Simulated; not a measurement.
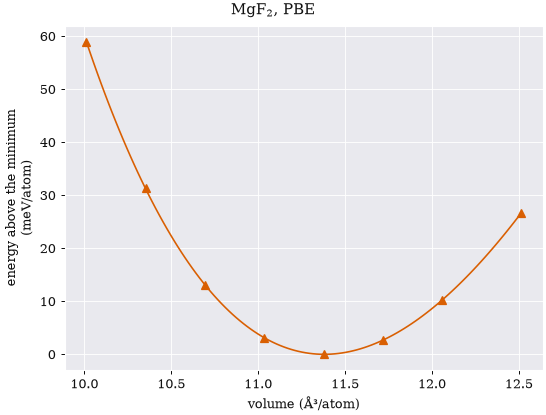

The figure shows the energy above the minimum against volume for MgF₂, space group P4_2/mnm (No. 136).

The given structure:
```xyz
6
Lattice="4.6976 0.0000 0.0000 0.0000 4.6976 0.0000 0.0000 0.0000 3.0931" Properties=species:S:1:pos:R:3 pbc="T T T"
Mg    0.0000    0.0000    0.0000
Mg    2.3488    2.3488    1.5465
F     1.4260    1.4260    0.0000
F     0.9228    3.7748    1.5465
F     3.2716    3.2716    0.0000
F     3.7748    0.9228    1.5465
```

How it was computed, with an electronic-structure code: third-order Birch-Murnaghan fit to density functional energies at scaled volumes of the given relaxed cell, shape and atoms relaxed at each volume (as far as symmetry leaves them free); energies count from the fitted minimum; plane waves with PAW datasets, Γ-centred k mesh. Level: PBE, no spin polarisation.

- wave cutoff: 420 eV
- k mesh: 6×6×8
- occupations: Gaussian
- smearing width: 0.02 eV

From this curve and the settings, what does the calculation give for the pressure and gap on the k mesh at the same points?

The pressure falls from 15.52 GPa at volume 10.011 Å³/atom to −6.85 GPa at 12.514 Å³/atom, and changes sign near 11.38 Å³/atom. The gap on the k mesh stays open and runs from 7.720 eV at volume 10.011 Å³/atom to 6.265 eV at 12.514 Å³/atom.

```csv
volume (Å³/atom),pressure (GPa),gap on the k mesh (eV)
10.011,15.52,7.720
10.352,10.64,7.477
10.693,6.50,7.249
11.035,2.99,7.035
11.376,0.02,6.835
11.717,-2.49,6.648
12.059,-4.60,6.475
12.514,-6.85,6.265
```

Wall times with 6 atoms in the input, where recorded: PBE fixed-volume relaxation (7 runs), 9 to 11 s each; PBE cell relaxation, 19 s. They ran on one thread of Intel Xeon 6975P-C (Granite Rapids). Launch command: `dft run input.yaml --threads 1 --pin off --max-ram 2560MiB --backend cpu --events-out ev --progress --plain --runs-dir out`. This isn't a like-for-like benchmark. The hosts were shared with other jobs. The program was a development build.
